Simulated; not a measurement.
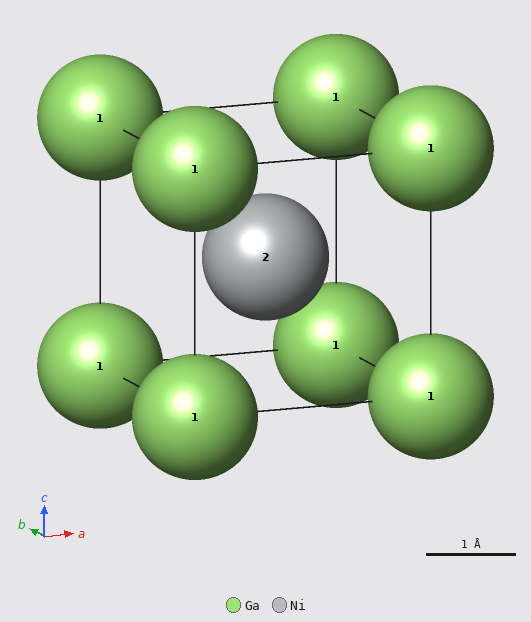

**Figure 1.** The input geometry (spheres-only view of the cell of the calculation, seen slightly off an axis; atoms are numbered from 1 in the order of the input). An atom can appear more than once, as a periodic image.

**Geometry relaxation of GaNi**

- system: GaNi (Pm-3m, 2 atoms in the cell)
- method: DFT PBEsol, scalar-relativistic, plane waves, PAW, no spin polarisation

The structure derives from an entry of the Crystallography Open Database. Figures and captions count atoms from 1; the log counts them from 0 in places.

**Output**
```
Engine: dft, aarch64-unknown-linux-gnu
Pseudopotentials: kind: paw
Pseudopotential: Ga, paw, valence charge 13, recommended cutoff 420 eV (normal), Ga.paw
Pseudopotential: Ni, paw, valence charge 18, recommended cutoff 420 eV (normal), Ni.paw
Functional definition: PBEsol
  exchange = pbesol_x
  correlation = pbesol_c
Crystal: 2 atoms, lattice volume = 24.037 Å³
Basis set: ecut = 420 eV, 461 PW (Γ), exchange–correlation on 40×40×40 points (8 copies of the dense FFT grid, shifted against one another)
Bands: 20, of which v1, the nominal top of the filled ones, is band 16 counted from 1 (15 counted from 0)
Symmetry: 48 space group operations
Space group: Pm-3m (ITA 221), of the structure as read, at distance tolerance 2.9e-5 Å
k-points: 120 of 2744
Non-local potential: Ga, projectors of the file, l = 0: 2, l = 1: 2, l = 2: 3, l = 3: 1
Non-local potential: Ni, projectors of the file, l = 0: 3, l = 1: 2, l = 2: 3, l = 3: 1
PAW form: soft (Blöchl's): semilocal exchange-correlation on the pseudo side does not see the compensation charge
PAW frozen core: Ga, regenerated for the run's functional, and the local potential with it (the file was generated under x = pbe(κ = 0.804, μ = 0.2195149727645171), c = pbe(β = 0.06672455060314922))
PAW frozen core: Ni, regenerated for the run's functional, and the local potential with it (the file was generated under x = pbe(κ = 0.804, μ = 0.2195149727645171), c = pbe(β = 0.06672455060314922))
PAW one-centre angular grid: Ga, 590 points (default); XC on 64 Gauss nodes
PAW one-centre angular grid: Ni, 590 points (default); XC on 64 Gauss nodes
Initial density: superposition of atomic densities (neutral atoms: chi_scale 0, normalization atom), corrected by the library's trained network
Initial wavefunctions: pseudopotential atomic-orbital guess
Functional: x = pbesol(κ = 0.804, μ = 0.12345679012345678), c = pbesol(β = 0.046)
SCF iter   1: F=—  HF=-9549.007663 eV  |F-HF|=—  |Δ(HF+E_count)|=         —  Δρ=2.02e-2  dr2=5.93e-2  ethr=1.77e-3  ⟨swp⟩=5.1  Hψ=9888  notcnv=0
preconditioner: auto → none  [metal: Δε(μ)=0.027 eV  Ē_g=15.091 eV  σ=0.100 eV  W_gap=0.15  n_scr=6 (ndim 8)  ℏωp=36.3 eV  f_vac=0.000  D(μ)=0.96/eV (n_scr^D=6)  sad-step TF]
SCF iter   2: F=—  HF=-9549.000661 eV  |F-HF|=—  |Δ(HF+E_count)|=   7.00e-3  Δρ=8.19e-3  dr2=1.16e-2  ethr=1.91e-4  ⟨swp⟩=2.0  Hψ=3731  notcnv=0  defer=31
SCF iter   3: F=—  HF=-9548.999341 eV  |F-HF|=—  |Δ(HF+E_count)|=   1.32e-3  Δρ=1.50e-3  dr2=3.35e-4  ethr=3.75e-5  ⟨swp⟩=1.2  Hψ=2392  notcnv=0  defer=31
SCF iter   4: F=—  HF=-9548.999214 eV  |F-HF|=—  |Δ(HF+E_count)|=   1.26e-4  Δρ=4.66e-4  dr2=3.68e-5  ethr=1.08e-6  ⟨swp⟩=2.1  Hψ=3506  notcnv=0  defer=31
SCF iter   5: F=—  HF=-9548.999189 eV  |F-HF|=—  |Δ(HF+E_count)|=   2.55e-5  Δρ=8.36e-5  dr2=2.28e-7  ethr=1.19e-7  ⟨swp⟩=2.2  Hψ=3608  notcnv=0  defer=31
SCF iter   6: F=-9548.999190 eV  HF=-9548.999190 eV  |F-HF|=4.63e-8  |Δ(HF+E_count)|=   1.14e-6  Δρ=1.09e-5  dr2=1.42e-8  ethr=3.23e-10  ⟨swp⟩=10.1  Hψ=18049  notcnv=0
SCF 1 converged in 6 iterations: F = -9548.999190 eV  dr2 = 1.42e-8
  Residual-converged pass: ⟨swp⟩=1.0  Hψ=2882  notcnv=0  max |occ|·‖R‖ = 7.1e-9 eV (tolerance 1.0e-8 eV)  dr2=1.42e-8  dr2_onsite=4.46e-8  max |Δocc| = 3.4e-10
  greatest PAW one-centre occupation: 1.001 electrons in one spin orbital (limit 2), on the Ni atom at site 1 (counted from 0), in its partial waves of l = 1
relax step   1: F+E_penalty+E_count = -9548.99918979 eV  Δ(F+E_penalty+E_count) = +0.000e0 eV  max|allowed force component| = 7.757e-29 eV/Å  Δτ_max = 0.0000 Å  P = -2.312 GPa  Ω = 24.037 Å³  (6 SCF iters, dr2 threshold 1.00e-7 eV, accepted)
Crystal: 2 atoms, lattice volume = 23.829 Å³
Initial density: handed on by an earlier stage of this run
Initial wavefunctions: those handed on with the density
iter 1 solved again at ethr=2.21e-7 eV; its pass at ethr=3.10e-3 eV (dr2=6.86e-5 eV) is discarded
SCF iter   1: F=—  HF=-9549.001381 eV  |F-HF|=—  |Δ(HF+E_count)|=         —  Δρ=4.55e-4  dr2=7.16e-5  ethr=2.21e-7  ⟨swp⟩=2.2  Hψ=12715  notcnv=0
preconditioner: auto → none  [metal: Δε(μ)=0.068 eV  Ē_g=15.191 eV  σ=0.100 eV  W_gap=0.34  n_scr=6 (ndim 8)  ℏωp=36.5 eV  f_vac=0.000  D(μ)=0.89/eV (n_scr^D=6)]
SCF iter   2: F=—  HF=-9549.001351 eV  |F-HF|=—  |Δ(HF+E_count)|=   2.99e-5  Δρ=1.87e-4  dr2=8.46e-6  ethr=2.21e-7  ⟨swp⟩=2.0  Hψ=3175  notcnv=0
SCF iter   3: F=—  HF=-9549.001349 eV  |F-HF|=—  |Δ(HF+E_count)|=   2.70e-6  Δρ=7.57e-5  dr2=1.59e-6  ethr=2.73e-8  ⟨swp⟩=2.0  Hψ=3011  notcnv=0
iter 4 did not close the SCF: its close was put off for the readings that it lacked (scf_convergence_deferred on its scf_iter line)
SCF iter   4: F=-9549.001348 eV  HF=-9549.001348 eV  |F-HF|=2.72e-8  |Δ(HF+E_count)|=   5.17e-7  Δρ=1.34e-5  dr2=1.79e-8  ethr=5.13e-9  ⟨swp⟩=2.0  Hψ=3438  notcnv=0
iter 5 did not close the SCF: its close was put off for the readings that it lacked (scf_convergence_deferred on its scf_iter line)
SCF iter   5: F=-9549.001348 eV  HF=-9549.001348 eV  |F-HF|=5.18e-10  |Δ(HF+E_count)|=   3.02e-8  Δρ=5.22e-6  dr2=3.74e-9  ethr=5.78e-11  ⟨swp⟩=2.0  Hψ=3529  notcnv=0
SCF iter   6: F=-9549.001348 eV  HF=-9549.001348 eV  |F-HF|=1.82e-11  |Δ(HF+E_count)|=   1.87e-9  Δρ=3.37e-7  dr2=2.05e-11  ethr=1.20e-11  ⟨swp⟩=5.1  Hψ=12726  notcnv=0
SCF 2 converged in 6 iterations: F = -9549.001348 eV  dr2 = 2.05e-11
relax step   2: F+E_penalty+E_count = -9549.00134805 eV  Δ(F+E_penalty+E_count) = -2.158e-3 eV  max|allowed force component| = 1.657e-29 eV/Å  Δτ_max = 0.0000 Å  P = -0.848 GPa  Ω = 23.829 Å³  energy of the carried Pulay correction = +9.693e-5 eV  (6 SCF iters, dr2 threshold 2.00e-7 eV, accepted)
Crystal: 2 atoms, lattice volume = 23.710 Å³
iter 1 solved again at ethr=7.66e-8 eV; its pass at ethr=3.10e-3 eV (dr2=2.38e-5 eV) is discarded
SCF iter   1: F=—  HF=-9549.001727 eV  |F-HF|=—  |Δ(HF+E_count)|=         —  Δρ=2.65e-4  dr2=2.40e-5  ethr=7.66e-8  ⟨swp⟩=2.2  Hψ=12445  notcnv=0
preconditioner: auto → none  [metal: Δε(μ)=0.072 eV  Ē_g=15.234 eV  σ=0.100 eV  W_gap=0.36  n_scr=6 (ndim 8)  ℏωp=36.6 eV  f_vac=0.000  D(μ)=0.88/eV (n_scr^D=6)]
SCF iter   2: F=—  HF=-9549.001713 eV  |F-HF|=—  |Δ(HF+E_count)|=   1.38e-5  Δρ=1.07e-4  dr2=2.85e-6  ethr=7.66e-8  ⟨swp⟩=2.1  Hψ=3148  notcnv=0
SCF iter   3: F=—  HF=-9549.001712 eV  |F-HF|=—  |Δ(HF+E_count)|=   9.04e-7  Δρ=4.36e-5  dr2=5.10e-7  ethr=9.18e-9  ⟨swp⟩=2.0  Hψ=3019  notcnv=0
iter 4 did not close the SCF: its close was put off for the readings that it lacked (scf_convergence_deferred on its scf_iter line)
SCF iter   4: F=-9549.001712 eV  HF=-9549.001712 eV  |F-HF|=9.55e-9  |Δ(HF+E_count)|=   1.77e-7  Δρ=7.85e-6  dr2=6.13e-9  ethr=1.64e-9  ⟨swp⟩=2.0  Hψ=3455  notcnv=0
iter 5 did not close the SCF: its close was put off for the readings that it lacked (scf_convergence_deferred on its scf_iter line)
SCF iter   5: F=-9549.001712 eV  HF=-9549.001712 eV  |F-HF|=4.35e-10  |Δ(HF+E_count)|=   1.05e-8  Δρ=3.16e-6  dr2=1.39e-9  ethr=1.98e-11  ⟨swp⟩=2.1  Hψ=3587  notcnv=0
SCF iter   6: F=-9549.001712 eV  HF=-9549.001712 eV  |F-HF|=7.28e-12  |Δ(HF+E_count)|=  5.26e-10  Δρ=1.92e-7  dr2=7.68e-12  ethr=4.49e-12  ⟨swp⟩=4.9  Hψ=12445  notcnv=0
SCF 3 converged in 6 iterations: F = -9549.001712 eV  dr2 = 7.68e-12
relax step   3: F+E_penalty+E_count = -9549.00171206 eV  Δ(F+E_penalty+E_count) = -3.640e-4 eV  max|allowed force component| = 4.750e-30 eV/Å  Δτ_max = 0.0000 Å  P = +0.022 GPa  Ω = 23.710 Å³  energy of the carried Pulay correction = +1.527e-4 eV  (6 SCF iters, dr2 threshold 2.00e-7 eV, accepted)
Initial wavefunctions: pseudopotential atomic-orbital guess (no wavefunctions were taken with the density)
iter 1 solved again at ethr=7.66e-9 eV; its pass at ethr=3.10e-3 eV (dr2=2.37e-6 eV) is discarded
SCF iter   1: F=—  HF=-9549.001548 eV  |F-HF|=—  |Δ(HF+E_count)|=         —  Δρ=2.45e-5  dr2=3.22e-8  ethr=7.66e-9  ⟨swp⟩=3.1  Hψ=17412  notcnv=0
preconditioner: auto → none  [metal: Δε(μ)=0.072 eV  Ē_g=15.237 eV  σ=0.100 eV  W_gap=0.36  n_scr=6 (ndim 8)  ℏωp=36.6 eV  f_vac=0.000  D(μ)=0.88/eV (n_scr^D=6)]
SCF iter   2: F=—  HF=-9549.001542 eV  |F-HF|=—  |Δ(HF+E_count)|=   6.28e-6  Δρ=1.83e-5  dr2=3.28e-8  ethr=1.04e-10  ⟨swp⟩=2.0  Hψ=4261  notcnv=0
SCF iter   3: F=—  HF=-9549.001542 eV  |F-HF|=—  |Δ(HF+E_count)|=   4.72e-9  Δρ=4.10e-6  dr2=2.24e-9  ethr=1.04e-10  ⟨swp⟩=2.0  Hψ=3279  notcnv=0
SCF iter   4: F=—  HF=-9549.001542 eV  |F-HF|=—  |Δ(HF+E_count)|=   4.11e-9  Δρ=1.14e-6  dr2=1.05e-10  ethr=7.22e-12  ⟨swp⟩=2.0  Hψ=3779  notcnv=0
iter 5 did not close the SCF: its close was put off for the readings that it lacked (scf_convergence_deferred on its scf_iter line)
SCF iter   5: F=-9549.001542 eV  HF=-9549.001542 eV  |F-HF|=7.28e-12  |Δ(HF+E_count)|=  1.82e-11  Δρ=3.60e-7  dr2=9.63e-12  ethr=1.00e-12  ⟨swp⟩=1.0  Hψ=2400  notcnv=0
SCF iter   6: F=-9549.001542 eV  HF=-9549.001542 eV  |F-HF|=0.00e0  |Δ(HF+E_count)|=  5.46e-12  Δρ=1.05e-8  dr2=1.27e-14  ethr=1.00e-12  ⟨swp⟩=3.9  Hψ=9578  notcnv=0
SCF 4 converged in 6 iterations: F = -9549.001542 eV  dr2 = 1.27e-14
relax step   4: F+E_penalty+E_count = -9549.00154180 eV  Δ(F+E_penalty+E_count) = +1.703e-4 eV  max|allowed force component| = 3.386e-30 eV/Å  Δτ_max = 0.0000 Å  P = +0.028 GPa  Ω = 23.710 Å³  stress off target by 2.82e-2 GPa  SCF on the basis re-selected at this cell (its energy is not comparable with the rows above)  (6 SCF iters)
```

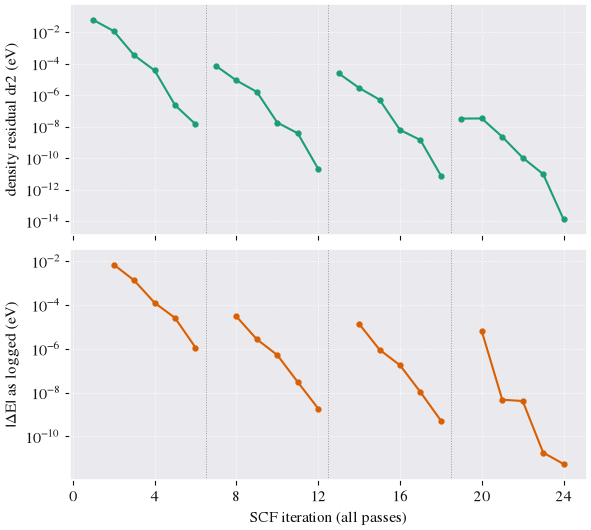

**Figure 2.** Convergence of the self-consistent field: density residual dr2 and size of the energy change against the SCF iteration. The dotted lines part the SCF passes of the relaxation: geometry steps, rejected trials and re-solves on a re-selected basis. The passes take 6, 6, 6 and 6 iterations.

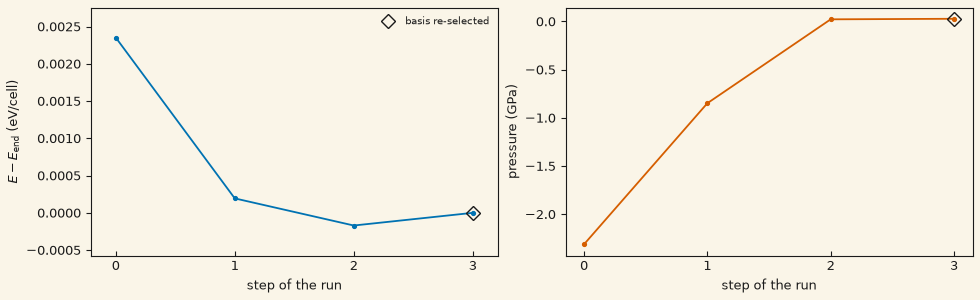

**Figure 3.** Progress of the relaxation, step by step (the first geometry is step 0 here and step 1 in the log). After 2 geometry steps the energy has fallen by 2.5 meV per cell of the calculation. All forces vanish by symmetry, so only the cell relaxes. The pressure goes from −2.31 to 0.03 GPa. The atoms keep their places relative to the cell (all moves are under 0.005 Å). A last SCF at the same geometry on a re-selected plane-wave basis shifts the energy by +0.2 meV per cell of the calculation.

```
basis re-selected at this cell: Δ(F+E_penalty+E_count) = +1.703e-4 eV, ΔP = +0.006 GPa vs the last step (what re-selecting the basis moved, of the pressure what is left beyond the Pulay correction that the steps carried, after the strain that the cell walked since its last selection, with what the two solves' SCF thresholds leave and, on support functions, any second-order correction that the steps lacked; it is no measure of the basis error at this ecutwfc). This SCF's stress stands 2.82e-2 GPa from its target on what of the cell is left free (relax.cell.stress_tol is 5.00e-2 GPa) and its largest allowed force component is 3.39e-30 eV/Å (relax.f_tol is 5.00e-3 eV/Å): within both
SCF converged after 6 iterations
Free energy (F): -9549.001542 eV
Harris-Foulkes:  -9549.001542 eV  (|F-HF|=0.00e0)
Internal energy: -9548.997135 eV  (E = F + TS)
E sigma→0 (E₀):  -9548.999338 eV
Entropy (-TS):   -0.004407 eV (-2.203 meV/atom)
Fermi energy:    16.847086 eV
--- Per-component energies (eV) ---
  E_band       = -258.392956
  E_kinetic    = 404.247356
  E_local      = -5126.996055  (includes V_loc(G=0)·N_el)
  E_nonlocal   = 1067.951010
  E_hartree    = 2255.607255
  E_xc         = -154.449829
  E_vxc        = -169.446273  (∫ρ·V_xc dr)
  E_paw        = -3550.244171  (= ΣΔE_a)
  E_vpaw       = -945.363840  (= ΣTr[D̂ρ^β])
  E_aug_tail   = 0.000333  (compensation charges beyond the density's cutoff)
  E_ewald      = -4446.173302
  E_core_change = 1.060267  (= ΣΔE_core)
  E_smearing   = -0.004407  (= −TS)
  E_closure    = -0.000000  (closes the sum)
  Σ components = -9549.001542   (vs F -9549.001542, Δ=0.00e0)
--- Forces (eV/Å), atoms counted from 1 ---
  atom   1  Ga     0.00000000     0.00000000     0.00000000
  atom   2  Ni    -0.00000000     0.00000000     0.00000000
  max |Σ_I F_I| component: 5.85e-30 eV/Å
--- Stress (GPa, compression-positive) ---
        0.028176      -0.000000      -0.000000
       -0.000000       0.028176      -0.000000
       -0.000000      -0.000000       0.028176
  P = ⅓ Tr σ = 0.0282 GPa (0.282 kbar)
--- Band table (eV; the first three rows and the last of 120) ---
  k-point 0: bands = ["-86.1046", "-46.6632", "-46.6632", "-46.6632", "1.5595", "1.5595", "1.9120", "1.9120", "1.9120", "4.4633", "13.8644", "13.8644", "15.4012", "15.4012", "15.4012", "21.7664", "21.7664", "21.7664", "27.4357", "27.4357"]
  k-point 1: bands = ["-86.1045", "-46.6644", "-46.6631", "-46.6631", "1.5622", "1.5732", "1.9069", "1.9069", "1.9132", "4.5597", "13.8516", "13.8734", "15.3469", "15.3469", "15.4013", "20.9668", "21.9282", "21.9282", "27.4639", "27.9020"]
  k-point 2: bands = ["-86.1043", "-46.6678", "-46.6628", "-46.6628", "1.5698", "1.6106", "1.8926", "1.8926", "1.9164", "4.8496", "13.7788", "13.8990", "15.2035", "15.2035", "15.4016", "19.4021", "22.3938", "22.3938", "27.5487", "28.2372"]
  k-point 119: bands = ["-86.1000", "-46.6830", "-46.6830", "-46.6830", "1.6405", "1.6405", "1.6405", "2.0769", "2.0769", "12.4694", "12.4694", "12.4694", "15.9072", "15.9072", "17.4226", "20.2891", "20.2891", "20.2891", "20.9725", "20.9725"]
--- Relaxed structure (3 steps of the walk, 3 accepted, 1 SCFs on fresh bases) ---
  F+E_penalty+E_count = -9549.00154180 eV   max|allowed force component| = 3.386e-30 eV/Å   (the final SCF, on the basis selected at the relaxed cell)
  cell:  # Å, volume = 23.7102 Å³
    - [2.872843507000117, -4.895071941984224e-34, 1.444447458290427e-34]
    - [-3.611118645726067e-34, 2.872843507000117, 0.0]
    - [8.024708101613481e-35, -1.6049416203226965e-35, 2.872843507000117]
  atoms:
    - { symbol: Ga, position: [-5.283071861752407e-35, 2.154937206774237e-35, -5.147557589468029e-85] }
    - { symbol: Ni, position: [0.5, 0.5, 0.5] }
```

**Trajectory as extended XYZ (Å, eV, eV/Å), 4 frames, from step=1 to step=4**
```
2
Lattice="2.8860 0.0000 0.0000 0.0000 2.8860 0.0000 0.0000 0.0000 2.8860" Properties=species:S:1:pos:R:3:forces:R:3 step=1 energy=-9548.99919 pressure_GPa=-2.31
Ga    0.0000    0.0000    0.0000    0.0000   0.0000   0.0000
Ni    1.4430    1.4430    1.4430    0.0000   0.0000   0.0000
2
Lattice="2.8776 0.0000 0.0000 0.0000 2.8776 0.0000 0.0000 0.0000 2.8776" Properties=species:S:1:pos:R:3:forces:R:3 step=2 energy=-9549.00135 pressure_GPa=-0.85
Ga    0.0000    0.0000    0.0000    0.0000   0.0000   0.0000
Ni    1.4388    1.4388    1.4388    0.0000   0.0000   0.0000
2
Lattice="2.8728 0.0000 0.0000 0.0000 2.8728 0.0000 0.0000 0.0000 2.8728" Properties=species:S:1:pos:R:3:forces:R:3 step=3 energy=-9549.00171 pressure_GPa=0.02
Ga    0.0000    0.0000    0.0000    0.0000   0.0000   0.0000
Ni    1.4364    1.4364    1.4364    0.0000   0.0000   0.0000
2
Lattice="2.8728 0.0000 0.0000 0.0000 2.8728 0.0000 0.0000 0.0000 2.8728" Properties=species:S:1:pos:R:3:forces:R:3 step=4 energy=-9549.00154 pressure_GPa=0.03
Ga    0.0000    0.0000    0.0000    0.0000   0.0000   0.0000
Ni    1.4364    1.4364    1.4364    0.0000   0.0000   0.0000
```

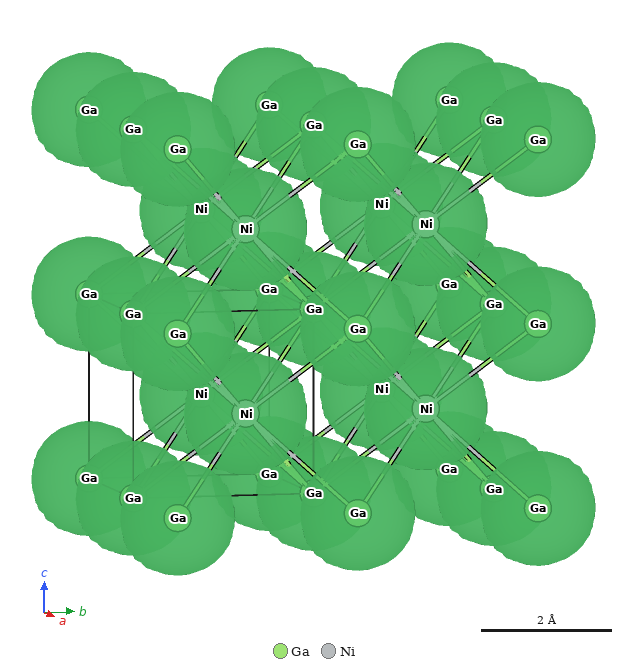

**Figure 4.** Isosurface of the valence pseudo-density at 0.5 e/Å³ (green), seen slightly off an axis. Sticks mark near contacts. The outline is the cell set on symmetry axes. At this value the density breaks into separate islands; it holds about 85 % of the electrons treated as valence (semicore included). It is pinched off along the Ga–Ni (2.49 Å) contacts. On the grid the lowest density along these lines, outside the cores, is 0.33 e/Å³ (Ga–Ni, 2.49 Å). Core electrons are frozen (PAW), so the fields are smoothed inside the atomic spheres.

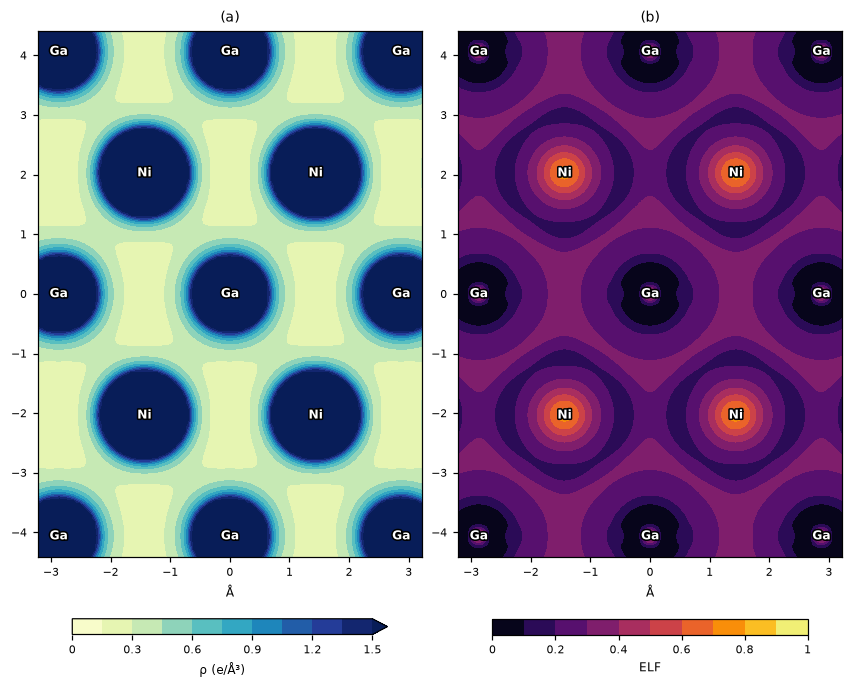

**Figure 5.** (a) valence pseudo-density; (b) electron localisation function on the (011) plane of the conventional cell. The section cuts through Ga and Ni sites. Ga–Ni (2.49 Å): the density is about 0.33 e/Å³ at the midpoint; the ELF is about 0.30 at the midpoint (no localised pair between them). Away from the nuclei the density in this plane falls to 0.2 e/Å³ at its lowest. The strong features right at Ga and Ni lie inside the PAW spheres (semicore, d or f shells) and say nothing about bonding.

This output came from the following input.

**Input**
```yaml
crystal:
  lattice:
    - [2.886, 0.0, 0.0]
    - [0.0, 2.886, 0.0]
    - [0.0, 0.0, 2.886]
  atoms:
    - { symbol: Ga, position: [0.0, 0.0, 0.0] }
    - { symbol: Ni, position: [0.5, 0.5, 0.5] }
basis:
  ecutwfc: 420
kpoints:
  mp_grid: { grid: [14, 14, 14] }
hamiltonian:
  xc: pbesol
scf:
  occupations: { method: gaussian, width: 0.1 }
output:
  forces: true
  stress: true
  eigenvalues: true
  write_density: true
  write_potential: true
  elf: true
  volumetric_format: npy
relax:
  adjacent_minimum: "off"
  f_tol: 0.005
  max_steps: 80
  cell: { stress_tol: 0.05 }
```

Command:
```bash
dft run input.yaml --threads 1 --pin off --max-ram 2560MiB --backend cpu --events-out ev --progress --plain --runs-dir out
```

**Summary**

| quantity | value |
| --- | --- |
| outcome | converged |
| space group (tolerance 0.01 Å) | Pm-3m (221) |
| electrons treated | 31 |
| free energy | −9549.0015 eV |
| Fermi energy | 16.847 eV |
| gap on the k-point mesh | none (metallic) |
| pressure | 0.03 GPa |
| final volume | 23.71 Å³ |
| largest force (length of the vector) at the end | under 0.001 eV/Å |
| final cell | a = 2.873 Å, b = 2.873 Å, c = 2.873 Å, α = 90.00°, β = 90.00°, γ = 90.00° |
| hardware | 1 thread of Arm Neoverse V1, 24 GiB of memory available, shared host |
| wall time | 15 s |
| peak memory | 0.34 GiB |

The run has no spin polarisation, so a magnetic state may lie lower.
